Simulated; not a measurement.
Take the following structure.

```
CELL_PARAMETERS angstrom
3.27904 0.00000 0.00000
-1.63952 2.83973 0.00000
0.00000 0.00000 12.79282
ATOMIC_POSITIONS crystal
W 0.66667 0.33333 0.25000
W 0.33333 0.66667 0.75000
Se 0.33333 0.66667 0.38168
Se 0.66667 0.33333 0.88168
Se 0.33333 0.66667 0.11832
Se 0.66667 0.33333 0.61832
```

Q: What crystal do these data define?

A: The solid is WSe$_{2}$. The lattice is primitive hexagonal and the space group P6_3/mmc (No. 194). Its structure type: 2H molybdenite (MoS₂) type. The cell holds 6 atoms (2 W, 4 Se), Z = 2. Around each W lie six Se in a trigonal prismatic arrangement at 2.53 Å. The Se atoms are each bonded to three W in a trigonal pyramidal arrangement at 2.53 Å. Not all metal-metal contacts are counted. The bonds build WSe2 layers parallel to (001).

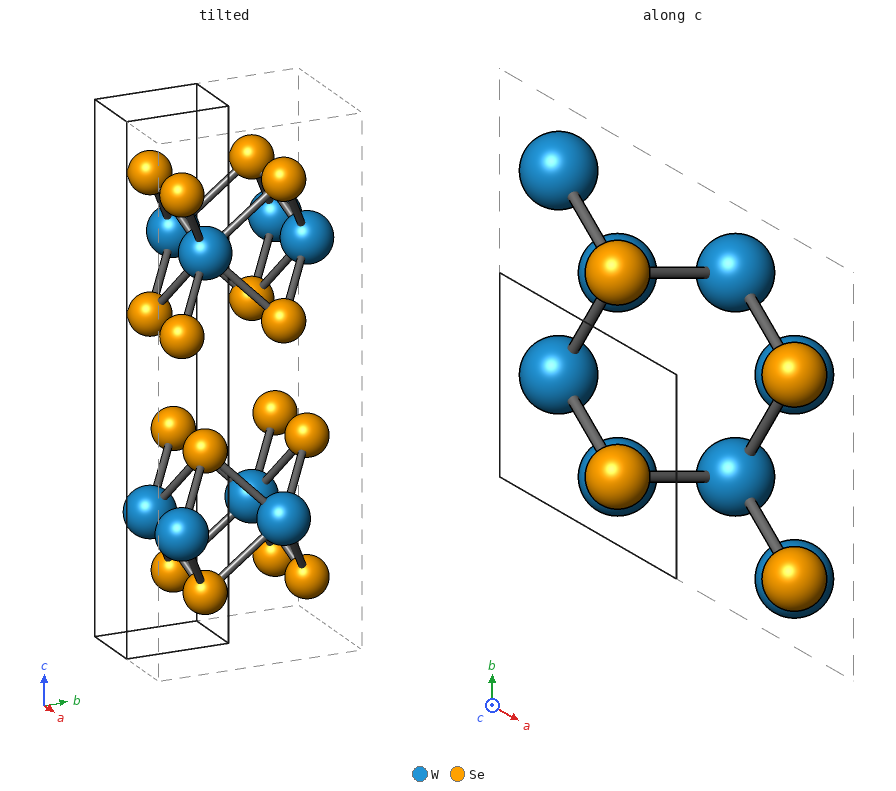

This ball-and-stick model is shown slightly off an axis and along the c axis. One conventional unit cell is drawn solid; the view covers 2×2×1 cells.

The cell started as a structure listed in the Materials Project. Earlier steps of the study, as a rule a relaxation of our own, may have changed the cell and positions, so they can lie some per cent off the listed ones. The program was used for an electronic-structure calculation on it.

Timing: a run of the PBE+D3(BJ) single point behind this (24 atoms in its input) needed 4.4 s of wall time on 4 threads of Intel Xeon 6975P-C (Granite Rapids), with a peak memory of 2 GiB. Launch command: `dft run input.yaml --threads 4 --pin off --max-ram 10240MiB --backend cpu --events-out ev --progress --plain --runs-dir out`. The host was shared with other jobs. The program was a development build.
